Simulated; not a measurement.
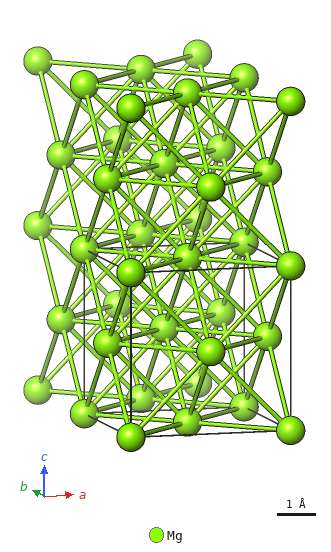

This is a symmetric starting cell of Mg (made from another compound by putting Mg in place of Cd). The picture is a ball-and-stick view of the conventional cell (4 times the calculation's cell), repeated 1 × 2 × 2 with one cell outlined, seen slightly off an axis. Lengths and directions refer to the drawn axes.

These are results of an electronic-structure code, DFT PBE, scalar-relativistic, plane waves, PAW, not measurements. Settings: plane-wave cutoff 420 eV; k-point mesh 16 × 16 × 16; occupations gaussian; smearing width 0.1 eV; no spin polarisation.

Now this is done to it. All lengths are scaled by +3.6 % (volume +11.3 %), the atoms keeping their fractional coordinates. No relaxation follows. The starting cell wasn't computed here and needn't be at equilibrium, so the pressure needn't be due to the change alone.

> What is the effect?

Some distances before and after: Mg–Mg 3.098 → 3.211 Å. The space group stays Fm-3m (No. 225). The pressure is −0.4 GPa (not all of it need come from the change, since the unchanged cell can be under pressure at this level too). All forces vanish by symmetry.

Drawn alike, the variant:

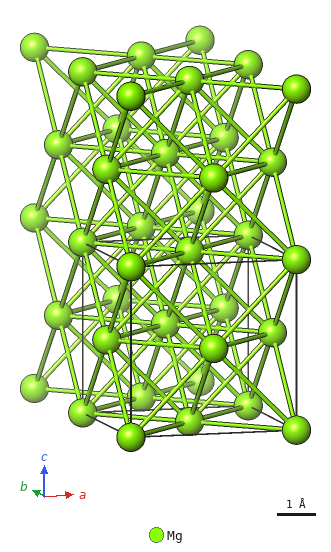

Run time: the PBE single point behind this needed 1.4 s of wall time on one thread (processor not recorded). The program was a development build.
